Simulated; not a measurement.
## What a change does: band-structure calculation on Bi$_{2}$Te$_{2}$Se

System: Bi$_{2}$Te$_{2}$Se (R-3m, 5 atoms in the cell).
Method of run A: DFT, HSE06, plane waves, PAW, no spin polarisation.

The structure derives from a Materials Project entry. The geometry comes from this level: r2SCAN. Text and figures count atoms from 1; the logs count them from 0 in places.

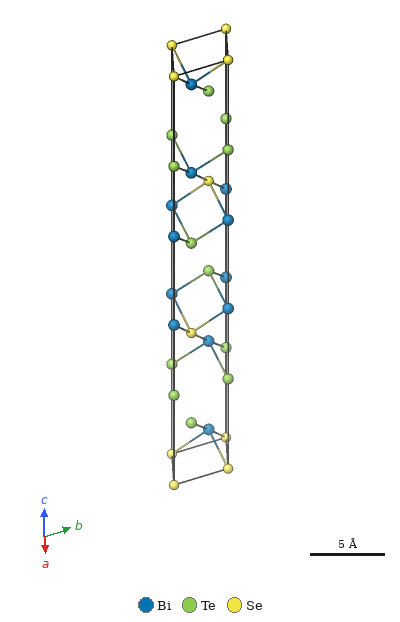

Figure 1. The structure (ball-and-stick view of the cell 3 times as large as that of the calculation, set on its symmetry axes, seen at an oblique angle). Near neighbours in the crystal (not all of them lie inside the picture): Bi has 3 Se at 3.11 Å and 3 Te at 3.05 Å; Te has 3 Bi at 3.05 Å; Se has 6 Bi at 3.11 Å.

### The input, run A
```yaml
crystal:
  lattice:
    - [2.1626508005, 1.2486070218, 10.5954946353]
    - [-2.1626508005, 1.2486070218, 10.5954946353]
    - [0.0, -2.4972140437, 10.5954946353]
  atoms:
    - { symbol: Bi, position: [0.6081876661, 0.6081876661, 0.6081876661] }
    - { symbol: Bi, position: [0.3918123339, 0.3918123339, 0.3918123339] }
    - { symbol: Te, position: [0.2197648597, 0.2197648597, 0.2197648597] }
    - { symbol: Te, position: [0.7802351403, 0.7802351403, 0.7802351403] }
    - { symbol: Se, position: [0.0, 0.0, 0.0] }
kpoints:
  mp_grid: { grid: [4, 4, 4] }
  band_path:
    path:
      - [0.0, 0.0, 0.0]
      - [0.5, 0.5, 0.5]
      - [0.8240753197, 0.1759246803, 0.5]
      - [0.5, -0.1759246803, 0.1759246803]
      - [0.5, 0.0, 0.0]
      - [0.3379623401, -0.3379623401, 0.0]
      - [0.6620376599, 0.0, 0.3379623401]
      - [0.5, 0.0, 0.5]
    npoints: 1
hamiltonian:
  xc: hse06
scf:
  occupations: { method: fixed }
  n_extra_bands: 5
output:
  forces: true
  stress: true
  eigenvalues: true
```

Command:
```bash
dft run input.yaml --threads 4 --pin off --max-ram 9216MiB --backend cpu --events-out ev --progress --plain --runs-dir out
```

Hardware: 4 threads of Arm Neoverse N1, 24 GiB of memory available, shared host.

### Output, shortened to warnings, some set-up lines, iterations and results (run A)
```
Warning: output.stress: scf.convergence.dr2_threshold = 1e-7 eV (the SCF's general default) is looser than the 5e-10 eV advised for a printed stress (1e-10 eV for each atom of the cell: 5). What an SCF threshold leaves in a stress goes as its square root, and in the free energy as the threshold itself, and one threshold admits the most on a small cell: of the crystals measured, under no hybrid …
Warning: output.stress: scf.exx.energy_threshold = 1e-6 eV is looser than the 5e-8 eV advised for a stress under a hybrid functional (1e-8 eV for each atom of the cell: 5). Every SCF of the exchange loop can meet its threshold on dr2 while the loop round them stops early: no threshold on dr2 bounds what that leaves in the stress. Set scf.exx.energy_threshold to 5e-8 eV or tighter. The threshold …
Basis set: ecut = 420 eV, 3383 PW (Γ), FFT grids on a1−a3, a2−a3, a3, exchange–correlation on 60×60×150 points (8 copies of the dense FFT grid, shifted against one another)
Symmetry: 12 space group operations
k-points: 13 of 64
Initial density: superposition of atomic densities (neutral atoms: chi_scale 0, normalization atom), corrected by the library's trained network
[...]
SCF iter   1: F=—  HF=-44223.609755 eV  |F-HF|=—  |Δ(HF+E_count)|=         —  Δρ=1.03e-3  dr2=2.81e-3  ethr=1.77e-3  ⟨swp⟩=6.8  Hψ=2268  notcnv=0
SCF iter   2: F=—  HF=-44223.614302 eV  |F-HF|=—  |Δ(HF+E_count)|=   4.55e-3  Δρ=8.52e-4  dr2=1.29e-2  ethr=3.60e-6  ⟨swp⟩=5.2  Hψ=2255  notcnv=0  defer=2
SCF iter   3: F=—  HF=-44223.613848 eV  |F-HF|=—  |Δ(HF+E_count)|=   4.54e-4  Δρ=7.15e-4  dr2=7.47e-3  ethr=3.60e-6  ⟨swp⟩=4.2  Hψ=1473  notcnv=0  defer=1
SCF iter   4: F=—  HF=-44223.613333 eV  |F-HF|=—  |Δ(HF+E_count)|=   5.15e-4  Δρ=3.36e-4  dr2=1.09e-3  ethr=3.60e-6  ⟨swp⟩=3.1  Hψ=1300  notcnv=0  defer=1
SCF iter   5: F=—  HF=-44223.613367 eV  |F-HF|=—  |Δ(HF+E_count)|=   3.39e-5  Δρ=1.20e-4  dr2=8.21e-5  ethr=1.10e-7  ⟨swp⟩=3.2  Hψ=2614  notcnv=0  defer=1
[... 12 lines ...]
SCF iter   2: F=—  HF=-44241.340240 eV  |F-HF|=—  |Δ(HF+E_count)|=   1.29e-6  Δρ=1.88e-5  dr2=5.33e-7  ethr=5.05e-9  ⟨swp⟩=4.0  Hψ=2080  notcnv=0
SCF iter   3: F=—  HF=-44241.340241 eV  |F-HF|=—  |Δ(HF+E_count)|=   1.07e-6  Δρ=1.02e-5  dr2=1.68e-7  ethr=4.22e-10  ⟨swp⟩=4.5  Hψ=1835  notcnv=0
SCF iter   4: F=—  HF=-44241.340241 eV  |F-HF|=—  |Δ(HF+E_count)|=   2.79e-8  Δρ=2.85e-6  dr2=9.57e-9  ethr=1.80e-10  ⟨swp⟩=3.0  Hψ=1374  notcnv=0
SCF iter   5: F=-44241.340241 eV  HF=-44241.340241 eV  |F-HF|=4.95e-10  |Δ(HF+E_count)|=   2.02e-8  Δρ=7.83e-7  dr2=1.32e-9  ethr=9.05e-12  ⟨swp⟩=5.3  Hψ=1874  notcnv=0  …
SCF 3 converged in 5 iterations: F = -44241.340241 eV  dr2 = 1.32e-9
  Residual-converged pass: ⟨swp⟩=3.8  Hψ=1664  notcnv=0  max |occ|·‖R‖ = 6.9e-7 eV (tolerance 7.0e-7 eV)  dr2=1.31e-9  dr2_onsite=1.58e-10  max |Δocc| = 0.0e0
hybrid outer 2: dexx = +1.304e-6 eV, tail = 3.13e-8 eV, Δε = 3.24e-3 eV (about 8.85e-5 eV left of the loop's levels), ΔF = 2.68e-3 eV/Å (tail 6.19e-4)
NSCF: frozen V_eff on 8 k-points
hybrid SCF converged: 2 outer / 13 inner (+6 warm-up), last move |dexx| = 1.30e-6 eV, tail = 3.13e-8 eV
Stability not checked: this state was not tested for a lower state beside it, because the functional holds exact exchange (a hybrid, or Hartree-Fock), whose exchange loop this test does not read (fock_operator; see scf.lower_state_search)
Free energy (F): -44241.340241 eV
Frozen-core exchange: fock
Harris-Foulkes:  -44241.340241 eV  (|F-HF|=4.95e-10)
Internal energy: -44241.340241 eV  (E = F + TS)
E sigma→0 (E₀):  -44241.340241 eV
Fermi energy:    7.627807 eV
--- Per-component energies (eV) ---
  E_band       = -1347.242075
  E_kinetic    = 1075.882567
  E_local      = -9057.260358  (includes V_loc(G=0)·N_el)
  E_nonlocal   = -93.276849
  E_hartree    = 4302.850337
  E_xc         = -527.051045
  E_vxc        = -476.270399  (∫ρ·V_xc dr)
  E_exx        = -228.001079  (= α·E_x^exact, valence–valence)
  E_paw        = -32479.712262  (= ΣΔE_a)
  E_vpaw       = -946.013107  (= ΣTr[D̂ρ^β])
  E_aug_tail   = -0.001843  (compensation charges beyond the density's cutoff)
  E_ewald      = -7233.640216
  E_core_change = -1.129495  (= ΣΔE_core)
  E_smearing   = -0.000000  (= −TS)
  E_closure    = 0.000001  (closes the sum)
  Σ components = -44241.340241   (vs F -44241.340241, Δ=0.00e0)
--- Forces (eV/Å), atoms counted from 1 ---
  atom   1  Bi    -0.00000000     0.00000000    -0.11386720
  atom   2  Bi    -0.00000000    -0.00000000     0.11386720
  atom   3  Te     0.00000000    -0.00000000     0.19173786
  atom   4  Te     0.00000000     0.00000000    -0.19173786
  atom   5  Se    -0.00000000     0.00000000     0.00000000
  max |Σ_I F_I| component: 2.78e-17 eV/Å
--- Stress (GPa, compression-positive) ---
       -0.698814       0.000000       0.000000
        0.000000      -0.698814       0.000000
        0.000000       0.000000      -0.863120
  P = ⅓ Tr σ = -0.7536 GPa (-7.536 kbar)
```

Run B used a changed input.

### The two runs side by side

```csv
quantity,run A,run B
outcome,converged,converged
free energy per atom (eV),−8848.2680,−8846.6639
gap on the mesh (eV),0.89,1.44
pressure (GPa),−0.75,−0.78
largest force (eV/Å),0.192,0.211
SCF iterations,19,22
irreducible k-points,13,13
plane waves at Γ,3383,3383
wall time (shared host),4.8 min,4.6 min
```

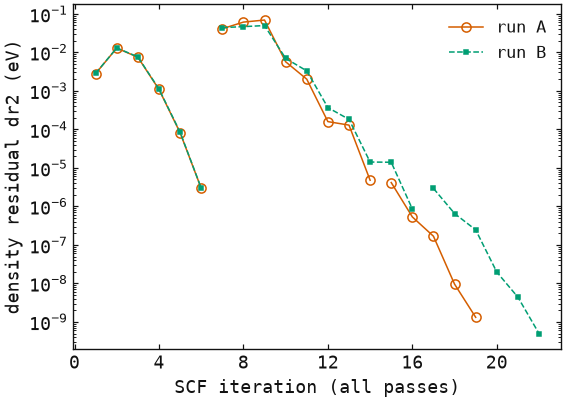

Figure 2. Convergence of the two runs: density residual dr2 against the SCF iteration. A break in a curve parts two SCF passes. Run A takes 19 iterations in all, and run B takes 22.

What was changed in the input?

The change (lines with − go, lines with + come):
```diff
-  xc: hse06
+  xc: pbe0
```

The total energies belong to different methods, so their difference says nothing on which is more stable or more accurate. The gap on the mesh goes from 0.89 to 1.44 eV. The functional changes from HSE06 to PBE0. The SCF takes 22 iterations against 19.

### Output, shortened to warnings, some set-up lines, iterations and results (run B)
```
Warning: output.stress: scf.convergence.dr2_threshold = 1e-7 eV (the SCF's general default) is looser than the 5e-10 eV advised for a printed stress (1e-10 eV for each atom of the cell: 5). What an SCF threshold leaves in a stress goes as its square root, and in the free energy as the threshold itself, and one threshold admits the most on a small cell: of the crystals measured, under no hybrid …
Warning: output.stress: scf.exx.energy_threshold = 1e-6 eV is looser than the 5e-8 eV advised for a stress under a hybrid functional (1e-8 eV for each atom of the cell: 5). Every SCF of the exchange loop can meet its threshold on dr2 while the loop round them stops early: no threshold on dr2 bounds what that leaves in the stress. Set scf.exx.energy_threshold to 5e-8 eV or tighter. The threshold …
Basis set: ecut = 420 eV, 3383 PW (Γ), FFT grids on a1−a3, a2−a3, a3, exchange–correlation on 60×60×150 points (8 copies of the dense FFT grid, shifted against one another)
Symmetry: 12 space group operations
k-points: 13 of 64
Initial density: superposition of atomic densities (neutral atoms: chi_scale 0, normalization atom), corrected by the library's trained network
[...]
SCF iter   1: F=—  HF=-44223.609534 eV  |F-HF|=—  |Δ(HF+E_count)|=         —  Δρ=1.03e-3  dr2=2.84e-3  ethr=1.77e-3  ⟨swp⟩=6.8  Hψ=2268  notcnv=0
SCF iter   2: F=—  HF=-44223.614072 eV  |F-HF|=—  |Δ(HF+E_count)|=   4.54e-3  Δρ=8.56e-4  dr2=1.30e-2  ethr=3.64e-6  ⟨swp⟩=5.2  Hψ=2252  notcnv=0  defer=2
SCF iter   3: F=—  HF=-44223.613622 eV  |F-HF|=—  |Δ(HF+E_count)|=   4.50e-4  Δρ=7.20e-4  dr2=7.63e-3  ethr=3.64e-6  ⟨swp⟩=4.2  Hψ=1473  notcnv=0  defer=1
SCF iter   4: F=—  HF=-44223.613092 eV  |F-HF|=—  |Δ(HF+E_count)|=   5.30e-4  Δρ=3.38e-4  dr2=1.12e-3  ethr=3.64e-6  ⟨swp⟩=3.1  Hψ=1300  notcnv=0  defer=1
SCF iter   5: F=—  HF=-44223.613122 eV  |F-HF|=—  |Δ(HF+E_count)|=   3.06e-5  Δρ=1.22e-4  dr2=8.50e-5  ethr=1.14e-7  ⟨swp⟩=3.2  Hψ=2613  notcnv=0  defer=1
[... 15 lines ...]
SCF iter   3: F=—  HF=-44233.319283 eV  |F-HF|=—  |Δ(HF+E_count)|=   1.78e-6  Δρ=1.29e-5  dr2=2.46e-7  ethr=3.81e-10  ⟨swp⟩=4.2  Hψ=1900  notcnv=0
SCF iter   4: F=—  HF=-44233.319283 eV  |F-HF|=—  |Δ(HF+E_count)|=   4.52e-8  Δρ=4.04e-6  dr2=1.97e-8  ethr=2.60e-10  ⟨swp⟩=3.0  Hψ=1330  notcnv=0
SCF iter   5: F=—  HF=-44233.319283 eV  |F-HF|=—  |Δ(HF+E_count)|=   4.91e-8  Δρ=1.41e-6  dr2=4.39e-9  ethr=1.57e-11  ⟨swp⟩=4.9  Hψ=1713  notcnv=0  defer=1
SCF iter   6: F=-44233.319283 eV  HF=-44233.319283 eV  |F-HF|=1.46e-11  |Δ(HF+E_count)|=  7.93e-10  Δρ=2.47e-7  dr2=5.00e-10  ethr=4.69e-12  ⟨swp⟩=3.0  Hψ=1501  notcnv=0
SCF 3 converged in 6 iterations: F = -44233.319283 eV  dr2 = 5.00e-10
  Residual-converged pass: ⟨swp⟩=4.0  Hψ=1651  notcnv=0  max |occ|·‖R‖ = 6.8e-7 eV (tolerance 7.0e-7 eV)  dr2=4.99e-10  dr2_onsite=2.66e-11  max |Δocc| = 0.0e0
hybrid outer 2: dexx = +2.139e-6 eV, tail = 4.44e-8 eV, Δε = 2.48e-3 eV (about 7.10e-5 eV left of the loop's levels), ΔF = 5.20e-3 eV/Å (tail 7.65e-4)
NSCF: frozen V_eff on 8 k-points
hybrid SCF converged: 2 outer / 16 inner (+6 warm-up), last move |dexx| = 2.14e-6 eV, tail = 4.44e-8 eV
Stability not checked: this state was not tested for a lower state beside it, because the functional holds exact exchange (a hybrid, or Hartree-Fock), whose exchange loop this test does not read (fock_operator; see scf.lower_state_search)
Free energy (F): -44233.319283 eV
Frozen-core exchange: fock
Harris-Foulkes:  -44233.319283 eV  (|F-HF|=1.46e-11)
Internal energy: -44233.319283 eV  (E = F + TS)
E sigma→0 (E₀):  -44233.319283 eV
Fermi energy:    7.352347 eV
--- Per-component energies (eV) ---
  E_band       = -1378.219683
  E_kinetic    = 1075.880933
  E_local      = -9057.583174  (includes V_loc(G=0)·N_el)
  E_nonlocal   = -92.332374
  E_hartree    = 4302.352085
  E_xc         = -504.903882
  E_vxc        = -458.822082  (∫ρ·V_xc dr)
  E_exx        = -260.105021  (= α·E_x^exact, valence–valence)
  E_paw        = -32461.931938  (= ΣΔE_a)
  E_vpaw       = -929.856028  (= ΣTr[D̂ρ^β])
  E_aug_tail   = -0.001843  (compensation charges beyond the density's cutoff)
  E_ewald      = -7233.640216
  E_core_change = -1.053855  (= ΣΔE_core)
  E_smearing   = -0.000000  (= −TS)
  E_closure    = 0.000001  (closes the sum)
  Σ components = -44233.319283   (vs F -44233.319283, Δ=0.00e0)
--- Forces (eV/Å), atoms counted from 1 ---
  atom   1  Bi     0.00000000     0.00000000    -0.14104856
  atom   2  Bi     0.00000000    -0.00000000     0.14104856
  atom   3  Te     0.00000000    -0.00000000     0.21057409
  atom   4  Te     0.00000000     0.00000000    -0.21057409
  atom   5  Se     0.00000000    -0.00000000     0.00000000
  max |Σ_I F_I| component: 2.78e-17 eV/Å
--- Stress (GPa, compression-positive) ---
       -0.744294       0.000000       0.000000
        0.000000      -0.744294       0.000000
        0.000000       0.000000      -0.863593
  P = ⅓ Tr σ = -0.7841 GPa (-7.841 kbar)
```

For both runs: Warnings: the exchange loop's threshold is looser than advised for the stress; the SCF threshold is looser than advised for the printed stress. Spin–orbit coupling is left out, which matters for Bi.
